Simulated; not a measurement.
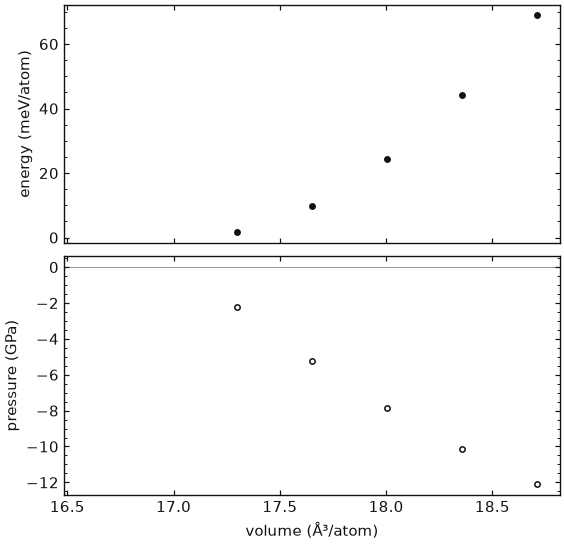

The plot gives the computed energy and pressure against volume for Au, space group Cmcm (No. 63).

Cell as given: a = 2.920 Å, b = 2.920 Å, c = 4.893 Å, α = 90.00°, β = 90.00°, γ = 122.19°; 2 atoms.

Method: plane-wave DFT, no spin polarisation; energies at scaled volumes of the given cell, shape and fractions fixed, counted from the fit's minimum, third-order Birch-Murnaghan fit. Level: PBEsol.

- k mesh: 11×11×6
- occupations: Fermi–Dirac
- smearing width: 0.05 eV
- potentials: built-in PAW
- wave cutoff: 420 eV
- density cutoff: 1680 eV

The points at volume 16.59 Å³/atom and 16.94 Å³/atom are left out of the plot. What values does the calculation give there?

```json
{"volume (Å³/atom)": "16.59", "energy (meV/atom)": "7.62", "pressure (GPa)": "5.29"}
{"volume (Å³/atom)": "16.94", "energy (meV/atom)": "0.48", "pressure (GPa)": "1.27"}
```

Note: spin-orbit coupling left out, heavy elements; the atomic fractions, and in a volume scan the shape, are frozen while scaling, which makes layered, chain and framework solids too stiff.

The PBEsol equation of state behind this (2 atoms in its input) needed 36 s on 2 threads of Intel Xeon at 2.5 GHz (Skylake/Cascade Lake). The host was shared, so the time is rough. The program was a development build.
